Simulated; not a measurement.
**Geometry relaxation of CuO (part 3 of 3)**

The same run, continued: CuO (slab, 8 atoms in the cell); DFT PBEsol, scalar-relativistic, plane waves, PAW, no spin polarisation; cutoff 420 eV, 10×10×1 k-mesh, Gaussian smearing of 0.1 eV. The structure derives from an entry of the Crystallography Open Database. The input holds or restrains some coordinates. It belongs to a series of runs on one base structure; here: clean slab, lower half held.

Geometry of the input (Å; fractional positions):
```
2.8941  0.0000  0.0000
0.0117  2.8941  0.0000
0.0000  0.0000  25.9110
O  0.5000  0.5001  0.3280
Cu 0.5001  0.0001  0.3772
O  0.5002  0.5001  0.4263
Cu 0.0002  0.5002  0.4754
O  0.5003  0.5003  0.5246
Cu 0.5003  0.0003  0.5737
O  0.5004  0.5004  0.6228
Cu 0.0005  0.5005  0.6720
```

```
WARN: The output density's exchange-correlation potential varies sharply where the density is thin. Do not read a vacuum level from v_tot or v_xc, or from such a field of the output density. On a cell that repeats whose density bears no net charge and no dipole along the vacuum's axis use v_es (v_loc + v_h of the components); under efield.dipole_correction with no amplitude use v_es + v_field, which holds any external_charges[].barrier, or the levels of the report's work_function block, which leave it out; under a non-zero efield.amplitude the vacuum is tilted and has no level; on a cell that repeats and bears such a dipole with no correction it is tilted too, and efield.dipole_correction with no amplitude gives each side of its ramp a level where efield: is served; in a cell that repeats whose density bears a net charge (total_charge, or a fill off its count) it is curved and has none; of a slab under crystal.periodic whose density bears no net charge use v_es, which has a level on each side, short of where the two are joined; of another it falls or rises all the way out and has none; of a slab beside external_charges read slab_vacuum_level instead, which it has where they leave it neutral. The grid or the basis barely resolves most such structure, and the values can differ between equally converged runs; as a rule a tighter scf.convergence.dr2_threshold does not remove it. Where the density itself ripples (under the LDA too) a higher basis.ecutwfc lessens it. The files hold the spikes' plane waves up to the density's cutoff. Files: v_tot_of_output_density and the like, and their columns of v_z.tsv (output.write_potential); v_xc_of_output_density and the like, and their columns of v_comp_z.tsv (output.write_potential_components). Measured: with its Gaussian average of σ = 0.25 Å subtracted twice, the exchange-correlation potential is over 0.1 eV at 49 of the grid points where the equally averaged density (valence and model cores) is under 1e-3 e/Å³, and 0.192 eV at the most among them, at an averaged density of 4.9e-7 e/Å³. The input density's (outcome.potential() and, of a run that writes arrays, v_tot and v_xc) is over 0.1 eV, so measured, at 661 points of its own thin density, 0.169 eV at the most. See output.write_potential in the manual, Limitations
SCF converged after 8 iterations
Free energy (F): -28590.188441 eV
Harris-Foulkes:  -28590.188441 eV  (|F-HF|=1.26e-7)
Internal energy: -28590.150048 eV  (E = F + TS)
E sigma→0 (E₀):  -28590.169244 eV
Entropy (-TS):   -0.038393 eV (-4.799 meV/atom)
Fermi energy:    0.396365 eV
Dipole field:    D = 0.145986 V/Å  (p = 0.175091 e·Å, saw-weighted, corrected)
Work function:   Φ+ = 4.6818 eV   Φ− = 8.4645 eV
Levels:          The Fermi level and band energies are counted from a zero that moves with the ramp; work functions are not
--- Per-component energies (eV) ---
  E_band       = -2883.337009
  E_kinetic    = 1877.757691
  E_local      = -195960.371749  (includes V_loc(G=0)·N_el)
  E_nonlocal   = 1760.854146
  E_hartree    = 96094.993786
  E_xc         = -637.969086
  E_vxc        = -822.848668  (∫ρ·V_xc dr)
  E_paw        = -7105.833640  (= ΣΔE_a)
  E_vpaw       = -1924.221635  (= ΣTr[D̂ρ^β])
  E_aug_tail   = 0.010698  (compensation charges beyond the density's cutoff)
  E_efield     = 0.012780  (sawtooth field / dipole correction)
  E_vefield    = -4.539661  (∫n·V_field dr)
  E_ewald      = 75379.429366
  E_core_change = 0.965960  (= ΣΔE_core)
  E_smearing   = -0.038393  (= −TS)
  E_closure    = 0.000000  (closes the sum)
  Σ components = -28590.188441   (vs F -28590.188441, Δ=0.00e0)
--- Forces (eV/Å), atoms counted from 1 ---
  atom   1  O      0.00031199     0.00021512     2.29493160
  atom   2  Cu    -0.00008037     0.00012873    -2.01039271
  atom   3  O      0.00004056    -0.00022700    -0.23451393
  atom   4  Cu    -0.00027211    -0.00010303    -0.04930887
  atom   5  O      0.00003897    -0.00000063    -0.00111450
  atom   6  Cu    -0.00000459    -0.00001711     0.00010875
  atom   7  O     -0.00005717     0.00003496     0.00035306
  atom   8  Cu     0.00002251    -0.00003114    -0.00002095
  max |Σ_I F_I| component: 4.24e-5 eV/Å
--- Band table (eV; the first three rows and the last of 52) ---
  k-point 0: bands = ["-112.3519", "-112.0872", "-112.0792", "-111.4540", "-70.0895", "-70.0373", "-69.7401", "-69.7328", "-69.6869", "-69.6810", "-69.4127", "-69.4085", "-69.3918", "-69.0719", "-68.9727", "-68.9351", "-19.5926", "-19.1808", "-18.5724", "-16.5526", "-7.7429", "-6.4094", "-5.3563", "-5.2903", "-5.1112", "-4.8643", "-4.5432", "-3.5704", "-3.4992", "-3.4484", "-3.1653", "-2.9742", "-2.8851", "-2.8393", "-2.5529", "-2.2222", "-2.0640", "-2.0298", "-2.0136", "-1.9686", "-1.7617", "-1.6877", "-1.5654", "-1.5367", "-1.4908", "-1.1644", "-1.1502", "0.0407", "0.1727", "0.4030", "0.7957", "1.0056", "1.3304", "2.6751", "3.8599", "4.8036", "5.4805", "6.5300", "7.1474", "8.4833"]
  k-point 1: bands = ["-112.3518", "-112.0871", "-112.0792", "-111.4539", "-70.0909", "-70.0372", "-69.7400", "-69.7342", "-69.6867", "-69.6809", "-69.4126", "-69.4096", "-69.3917", "-69.0718", "-68.9726", "-68.9362", "-19.5368", "-19.1403", "-18.5426", "-16.5236", "-7.6582", "-6.4071", "-5.4362", "-5.2770", "-5.1558", "-4.8510", "-4.4161", "-4.1809", "-3.4900", "-3.3951", "-3.1901", "-2.9880", "-2.8552", "-2.6734", "-2.5746", "-2.2935", "-2.0768", "-2.0434", "-1.9782", "-1.9340", "-1.7748", "-1.6427", "-1.6316", "-1.5148", "-1.4879", "-1.2318", "-1.0514", "0.0264", "0.2384", "0.4147", "0.6732", "0.9931", "1.1035", "2.9750", "4.1106", "5.0062", "5.6947", "6.6541", "7.3881", "8.6180"]
  k-point 2: bands = ["-112.3516", "-112.0869", "-112.0790", "-111.4537", "-70.0944", "-70.0368", "-69.7398", "-69.7379", "-69.6862", "-69.6808", "-69.4125", "-69.4124", "-69.3915", "-69.0716", "-68.9724", "-68.9392", "-19.3866", "-19.0342", "-18.4613", "-16.4445", "-7.4325", "-6.4107", "-5.5309", "-5.3359", "-5.2464", "-5.1240", "-4.8143", "-4.2582", "-3.8599", "-3.4680", "-3.1395", "-2.9472", "-2.6470", "-2.4472", "-2.4025", "-2.2650", "-2.1209", "-2.1102", "-1.9995", "-1.9384", "-1.8500", "-1.6182", "-1.5916", "-1.5160", "-1.4632", "-1.2609", "-1.0956", "-0.3028", "0.3921", "0.4532", "0.5424", "0.9696", "1.0306", "3.6601", "4.7137", "5.5125", "6.1162", "6.8765", "7.8711", "8.9969"]
  k-point 51: bands = ["-112.3505", "-112.0857", "-112.0778", "-111.4525", "-70.1027", "-70.0349", "-69.7539", "-69.7465", "-69.6837", "-69.6789", "-69.4231", "-69.4191", "-69.4025", "-69.0853", "-68.9703", "-68.9460", "-18.4917", "-18.2892", "-18.0531", "-15.9067", "-6.4587", "-6.4157", "-5.8865", "-5.8137", "-5.5830", "-5.3677", "-5.1628", "-4.9569", "-4.8859", "-3.3001", "-2.9639", "-2.9159", "-2.7689", "-2.6536", "-2.2859", "-2.2078", "-2.0789", "-2.0090", "-2.0059", "-2.0027", "-1.9058", "-1.6144", "-1.4816", "-1.3771", "-0.9808", "-0.8745", "-0.7807", "-0.7111", "-0.6975", "-0.4620", "0.3568", "1.3476", "2.6705", "3.8445", "5.4636", "6.9313", "7.0043", "8.7904", "9.5668", "10.7226"]
--- Relaxed structure (5 steps of the walk, 5 accepted, 0 SCFs on fresh bases) ---
  F+E_penalty+E_count = -28590.18844067 eV   max|allowed force component| = 1.114e-3 eV/Å
  atoms:
    - { symbol: O, position: [0.5000182939, 0.5000980343, 0.32804546610000007] }
    - { symbol: Cu, position: [0.5001163282, 0.00011632819999999999, 0.3771753329] }
    - { symbol: O, position: [0.5002143625, 0.5001346221, 0.4263051998] }
    - { symbol: Cu, position: [0.00023265640000000006, 0.5002326564, 0.4754350666] }
    - { symbol: O, position: [0.5002393362478152, 0.5003257165790281, 0.5245207384438094] }
    - { symbol: Cu, position: [0.5002992441074472, 0.000327711868724231, 0.57368218486993] }
    - { symbol: O, position: [0.5003598438031408, 0.5003324090750018, 0.6227778400095665] }
    - { symbol: Cu, position: [0.0003582019915744916, 0.5003653064877618, 0.6682856503704794] }
```

## Trajectory as extended XYZ (Å, eV, eV/Å), 5 frames, from step=1 to step=5
```
8
Lattice="2.8941 0.0000 0.0000 0.0117 2.8941 0.0000 0.0000 0.0000 25.9110" Properties=species:S:1:pos:R:3:forces:R:3 step=1 energy=-28590.15751
O     1.4529    1.4473    8.5000    0.0003   0.0002   2.2903
Cu    1.4474    0.0003    9.7730   -0.0001   0.0001  -1.9990
O     1.4535    1.4474   11.0460    0.0000  -0.0002  -0.2367
Cu    0.0065    1.4477   12.3190    0.0000  -0.0001  -0.0464
O     1.4536    1.4480   13.5920   -0.0001   0.0002   0.0126
Cu    1.4481    0.0010   14.8650    0.0000  -0.0001   0.2487
O     1.4542    1.4481   16.1380    0.0003   0.0001   0.3639
Cu    0.0072    1.4484   17.4110   -0.0003  -0.0002  -0.6338
8
Lattice="2.8941 0.0000 0.0000 0.0117 2.8941 0.0000 0.0000 0.0000 25.9110" Properties=species:S:1:pos:R:3:forces:R:3 step=2 energy=-28590.17193
O     1.4529    1.4473    8.5000    0.0003   0.0002   2.2913
Cu    1.4474    0.0003    9.7730   -0.0001   0.0001  -2.0016
O     1.4535    1.4474   11.0460    0.0000  -0.0002  -0.2351
Cu    0.0065    1.4477   12.3190    0.0000  -0.0001  -0.0504
O     1.4536    1.4480   13.5919   -0.0001   0.0002  -0.0091
Cu    1.4480    0.0010   14.8645    0.0000  -0.0001   0.1231
O     1.4542    1.4481   16.1286    0.0002   0.0000   0.3485
Cu    0.0071    1.4483   17.3786   -0.0003  -0.0002  -0.4678
8
Lattice="2.8941 0.0000 0.0000 0.0117 2.8941 0.0000 0.0000 0.0000 25.9110" Properties=species:S:1:pos:R:3:forces:R:3 step=3 energy=-28590.18811
O     1.4529    1.4473    8.5000    0.0003   0.0002   2.2949
Cu    1.4474    0.0003    9.7730   -0.0001   0.0001  -2.0097
O     1.4535    1.4474   11.0460    0.0000  -0.0002  -0.2334
Cu    0.0065    1.4477   12.3190   -0.0003  -0.0001  -0.0465
O     1.4536    1.4480   13.5911    0.0000   0.0000   0.0003
Cu    1.4480    0.0010   14.8669    0.0000   0.0000  -0.0796
O     1.4540    1.4480   16.1304   -0.0002   0.0001   0.0670
Cu    0.0069    1.4482   17.3119    0.0002  -0.0001   0.0069
8
Lattice="2.8941 0.0000 0.0000 0.0117 2.8941 0.0000 0.0000 0.0000 25.9110" Properties=species:S:1:pos:R:3:forces:R:3 step=4 energy=-28590.18838
O     1.4529    1.4473    8.5000    0.0003   0.0002   2.2951
Cu    1.4474    0.0003    9.7730   -0.0001   0.0001  -2.0106
O     1.4535    1.4474   11.0460    0.0000  -0.0002  -0.2341
Cu    0.0065    1.4477   12.3190   -0.0002  -0.0001  -0.0470
O     1.4536    1.4480   13.5915    0.0000   0.0000  -0.0141
Cu    1.4479    0.0009   14.8635    0.0000   0.0001   0.0399
O     1.4539    1.4480   16.1393    0.0001  -0.0001  -0.0254
Cu    0.0069    1.4481   17.3176   -0.0001   0.0000  -0.0038
8
Lattice="2.8941 0.0000 0.0000 0.0117 2.8941 0.0000 0.0000 0.0000 25.9110" Properties=species:S:1:pos:R:3:forces:R:3 step=5 energy=-28590.18844
O     1.4529    1.4473    8.5000    0.0003   0.0002   2.2949
Cu    1.4474    0.0003    9.7730   -0.0001   0.0001  -2.0104
O     1.4535    1.4474   11.0460    0.0000  -0.0002  -0.2345
Cu    0.0065    1.4477   12.3190   -0.0003  -0.0001  -0.0493
O     1.4536    1.4480   13.5909    0.0000   0.0000  -0.0011
Cu    1.4479    0.0009   14.8647    0.0000   0.0000   0.0001
O     1.4539    1.4480   16.1368   -0.0001   0.0000   0.0004
Cu    0.0069    1.4481   17.3160    0.0000   0.0000   0.0000
```

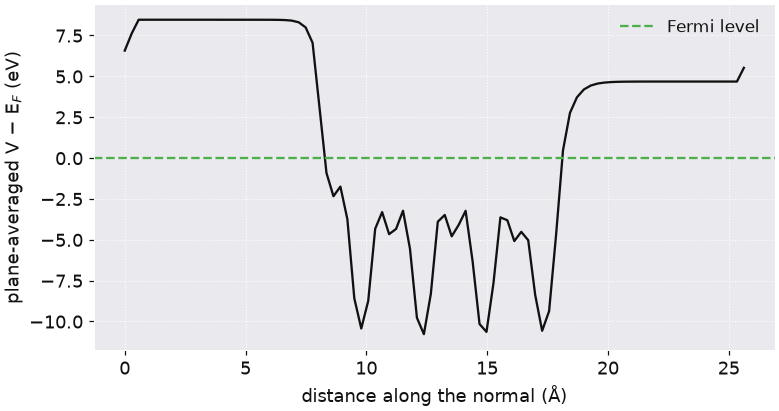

Figure 1. Plane average of the electrostatic potential energy of an electron across the cell, from the Fermi level. The vacuum level lies 4.68 eV above the Fermi level on the upper side and 8.46 eV on the lower.

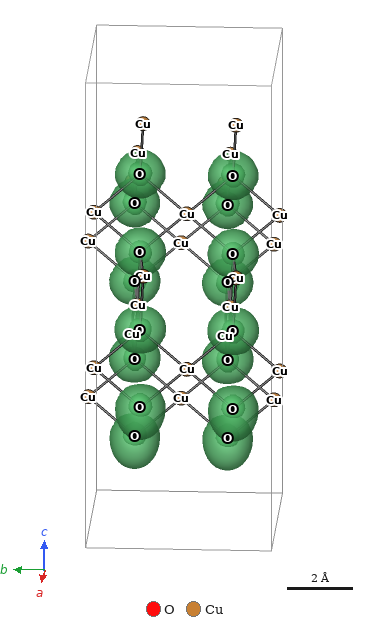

Figure 2. Isosurface of the ELF at 0.7 (green), seen at an oblique angle. Only the valence region is drawn (cores and ρ < 0.01 e/Å³ removed). Sticks mark near contacts. Along the contacts the grid gives the following. Cu–O (1.87 Å): the ELF is about 0.20 at the midpoint (no shared pair; the contact is polar). Cu–O (1.93 Å): the ELF is about 0.20 at the midpoint; a polar contact without a shared pair, in a metal. In a PAW calculation such maps are meaningful between the atoms, not at the nuclei.

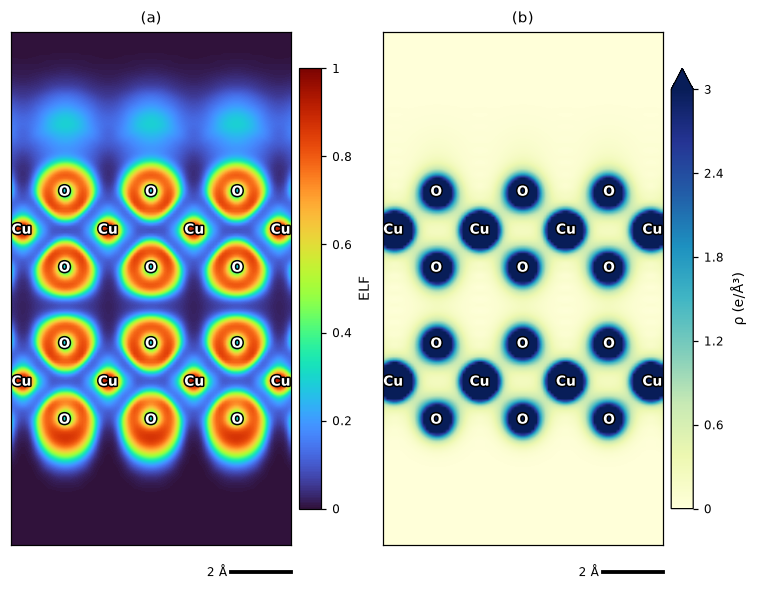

Figure 3. (a) ELF; (b) valence charge density (pseudo) on the (100) plane of the calculation cell, a cut from vacuum to vacuum. Cu–O (1.93 Å): ρ at the midpoint is about 0.72 e/Å³; the ELF is about 0.30 at the midpoint; no shared pair; the contact is polar. The density dies away to nearly zero in the vacuum. The strong features right at Cu lie inside the PAW spheres (semicore, d or f shells) and say nothing about bonding.

A run of the PBEsol relaxation behind this (8 atoms in its input) took 3.2 min of wall time on 2 threads of Arm Neoverse V2, with a peak memory of 0.76 GiB. The command was `dft run input.yaml --threads 2 --pin off --max-ram 5120MiB --backend cpu --events-out ev --progress --plain --runs-dir out`. The host was shared, and the program was a development build.
